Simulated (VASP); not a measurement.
**A series of single points on SnSe**

System: SnSe (Fm-3m, 2 atoms in the cell).
Method: Kohn-Sham DFT of a periodic cell, PBE, VASP PAW PBE potentials, recommended, no spin polarisation (VASP 6.6.1).

The 7 runs differ only in the geometry, by an even scaling of the cell at fixed fractional positions. The structure derives from an entry of the Crystallography Open Database.

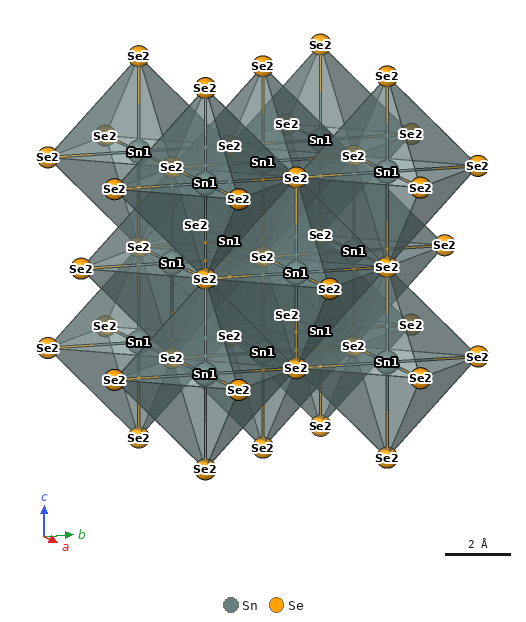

Figure 1. The structure of run 4 (polyhedral view of the cell 4 times as large as that of the calculation, set on its symmetry axes, seen slightly off an axis; polyhedra are completed across the faces of the cell; atoms are numbered from 1 in the order of the input).

### INCAR of run 4
```
SYSTEM = SnSe
ALGO = Normal ; EDIFF = 1E-7
ENCUT = 520 ; GGA = PE
ISIF = 2 ; ISMEAR = -1
LASPH = .True. ; LCHARG = .False.
LREAL = .False. ; LWAVE = .False.
NBANDS = 17 ; NELM = 60
PREC = Accurate ; SIGMA = 0.05
```

### KPOINTS of run 4
```
k-points
0
Gamma
  8 8 8
  0 0 0
```

### POSCAR of run 4
```
SnSe
1.0
    0.0000000000      3.0100000000      3.0100000000
    3.0100000000      0.0000000000      3.0100000000
    3.0100000000      3.0100000000      0.0000000000
Sn Se
1 1
Direct
    0.0000000000      0.0000000000      0.0000000000
    0.5000000000      0.5000000000      0.5000000000
```

Command:
```bash
cat potpaw_PBE.64/Sn_d/POTCAR potpaw_PBE.64/Se/POTCAR > POTCAR
mpirun -np 1 vasp_std > vasp.out
```

Run 5 has the same physical settings and fractional positions; its lattice vectors (Å) are:
```
   0.000000    3.029934    3.029934
   3.029934    0.000000    3.029934
   3.029934    3.029934    0.000000
```

### Results, with one run withheld

```tsv
run	volume per atom (Å³)	free energy per atom, from the lowest run given (meV)	pressure (GPa)	gap on the mesh (eV)
1	25.635	27.86	4.66	0.76
2	26.180	14.27	3.28	0.73
3	26.725	5.13	2.04	0.67
4	27.271	0.00	0.92	0.58
5	27.816	?	?	?
6	28.362	0.19	−0.98	0.42
7	28.907	4.82	−1.80	0.34
```

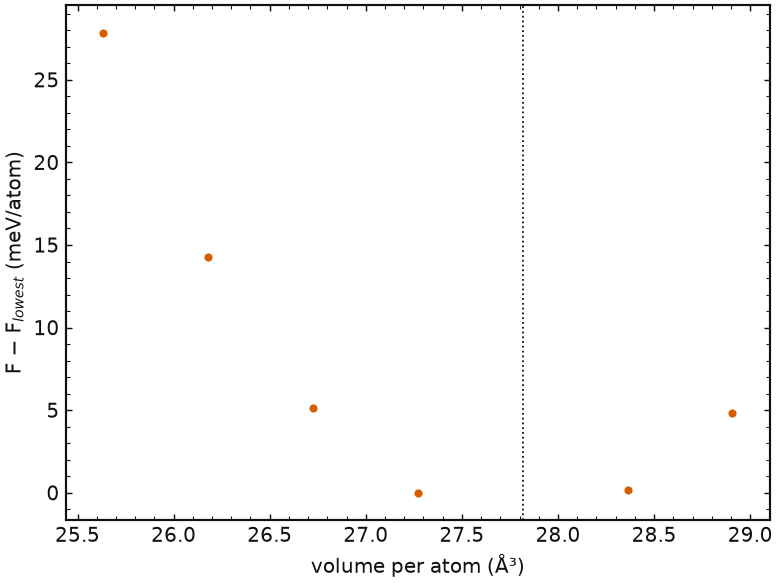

Figure 2. Free energy per atom of the runs given; the dotted line marks run 5.

Estimate the energy of run 5 from the others.

A cubic polynomial in V^(−2/3) (the Birch–Murnaghan form), fitted to the 6 runs given, misses them by under 0.01 meV per atom. With x = V^(−2/3) − 0.11073 Å⁻², it reads F = 0.88945 + 2791.8 x + 8.0777e+05 x² + 1.4726e+06 x³ (meV per atom). At run 5 it gives −1.53 meV per atom, and the run itself gives −1.53. The slope of the fit gives a pressure −dF/dV of −0.04 GPa there, and the run prints −0.08 GPa. The fit has its minimum at 27.791 Å³ per atom, where V d²F/dV² gives 48.7 GPa: the bulk modulus at this level, since symmetry fixes the shape and the positions. The gap on the mesh goes, without turning, from 0.76 eV in run 1 to 0.34 eV in run 7; run 5 has 0.50 eV. These are gaps of this functional on this mesh, which can miss the band edges; they aren't the measured gap.

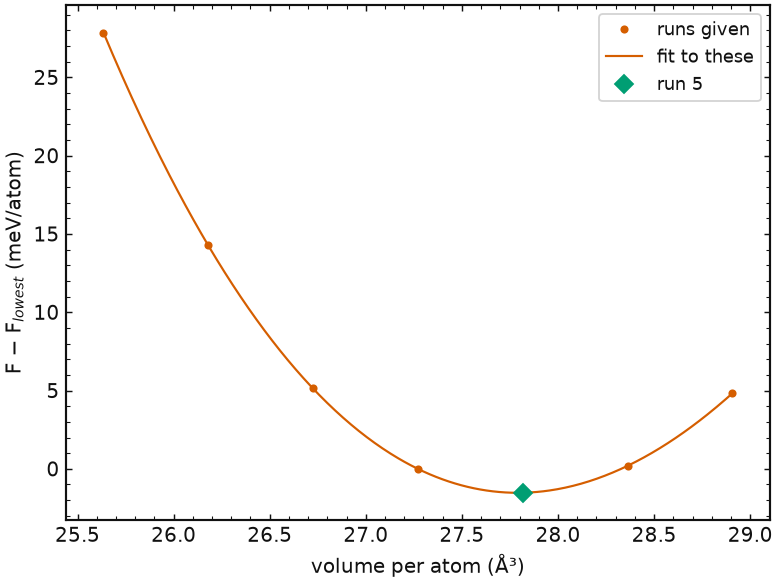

Figure 3. The fit and the withheld run.

### OSZICAR and lines of OUTCAR (run 5)
```
N       E                     dE             d eps       ncg     rms          rms(c)
DAV:   1     0.133529381382E+03    0.13353E+03   -0.99086E+03  1002   0.141E+03
DAV:   2     0.404509652692E+01   -0.12948E+03   -0.12536E+03  1091   0.347E+02
DAV:   3    -0.808857871264E+01   -0.12134E+02   -0.12058E+02  1172   0.929E+01
DAV:   4    -0.840840985443E+01   -0.31983E+00   -0.31963E+00  1253   0.161E+01
DAV:   5    -0.841723737990E+01   -0.88275E-02   -0.88272E-02  1322   0.260E+00    0.299E+00
DAV:   6    -0.822067139036E+01    0.19657E+00   -0.49527E-01  1420   0.396E+00    0.176E+00
DAV:   7    -0.821985680546E+01    0.81458E-03   -0.85412E-02  1139   0.129E+00    0.901E-01
DAV:   8    -0.822217748790E+01   -0.23207E-02   -0.94716E-03  1195   0.845E-01    0.127E-01
DAV:   9    -0.822192583520E+01    0.25165E-03   -0.15910E-03  1399   0.311E-01    0.546E-02
DAV:  10    -0.822200694470E+01   -0.81110E-04   -0.18882E-04  1158   0.769E-02    0.122E-02
DAV:  11    -0.822201321667E+01   -0.62720E-05   -0.16497E-05  1300   0.349E-02    0.246E-03
DAV:  12    -0.822201359543E+01   -0.37876E-06   -0.13127E-06  1243   0.117E-02    0.135E-03
DAV:  13    -0.822201353193E+01    0.63503E-07   -0.77362E-08   956   0.248E-03
   1 F= -.82220135E+01 E0= -.82219742E+01  d E =-.786000E-04
[... from OUTCAR:]
  free energy    TOTEN  =        -8.22201353 eV
  energy without entropy =       -8.22193493  energy(sigma->0) =       -8.22197423
 E-fermi :   5.6237     XC(G=0):  -9.5095     alpha+bet :-10.3562
  free  energy   TOTEN  =        -8.2220135319 eV
  energy  without entropy=       -8.2219349320  energy(sigma->0) =       -8.22197423
```

Wall time of the runs with 2 atoms in the input: PBE equation of state (6 runs), 32 to 41 s each; PBE single point, 39 s. They ran on one MPI rank of Intel Xeon Platinum 8488C (Sapphire Rapids). Each time covers all that its run computed. The hosts were shared, so the times are rough.
